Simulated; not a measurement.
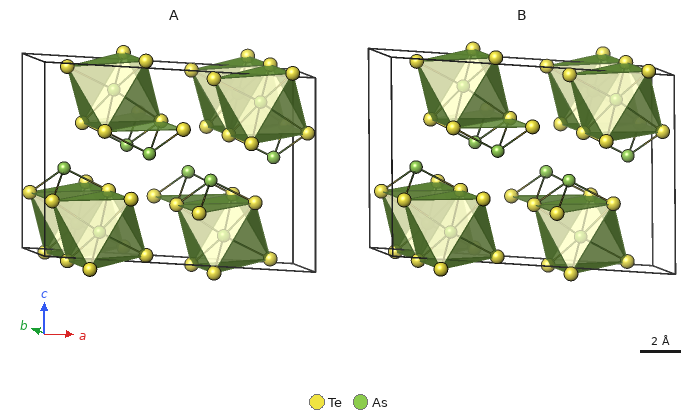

Two geometries of a crystal of Te$_{3}$As$_{2}$ (set up in C2/m), drawn at one scale. One is the start of a relaxation, the other its converged end. A polyhedral model of the conventional cell (2 times the calculation's cell), seen slightly off an axis. Lengths and directions refer to the drawn axes.

These are results of DFT PBE, scalar-relativistic, plane waves, PAW, not measurements. Settings: plane-wave cutoff 420 eV; k-point mesh 10 × 10 × 4; occupations gaussian; smearing width 0.02 eV; no spin polarisation; cell and atoms relaxed; force threshold 0.01 eV/Å; at most 80 steps.

Which one is relaxed?

Structure B is the relaxed one. The largest moves relative to the cell, 0.20 Å, are those of Te atoms. By element the largest moves are Te 0.20 Å, As 0.19 Å. Cell: a 14.357 → 15.003 Å (+4.5 %), b 4.020 → 4.070 Å (+1.2 %), c 9.899 → 10.146 Å (+2.5 %), β 95.1° → 95.8°. Volume +8.3 %. Near-neighbour distances that change, for instance: As–Te 2.945 → 2.983 Å, As–Te 2.762 → 2.798 Å, As–Te 2.738 → 2.768 Å, As–Te 2.822 → 2.839 Å. The space group stays C2/m (No. 12). Over 5 accepted moves (6 points after the start) the energy falls by 0.117 eV per cell of the calculation. The largest force component goes from 0.22 to 0.006 eV/Å. The pressure goes from 2.05 to 0.01 GPa. At 1 point the geometry stayed and the basis and grid were re-selected for the new cell (energy shift of 3.5 meV per cell of the calculation at most each time). The run took 3 min on 4 threads of Intel(R) Xeon(R) 6975P-C (Granite Rapids) (shared host), peak memory 2.5 GiB.

Limits of the set-up: without a dispersion correction the spacing of layers or molecules that only dispersion holds together is unreliable.
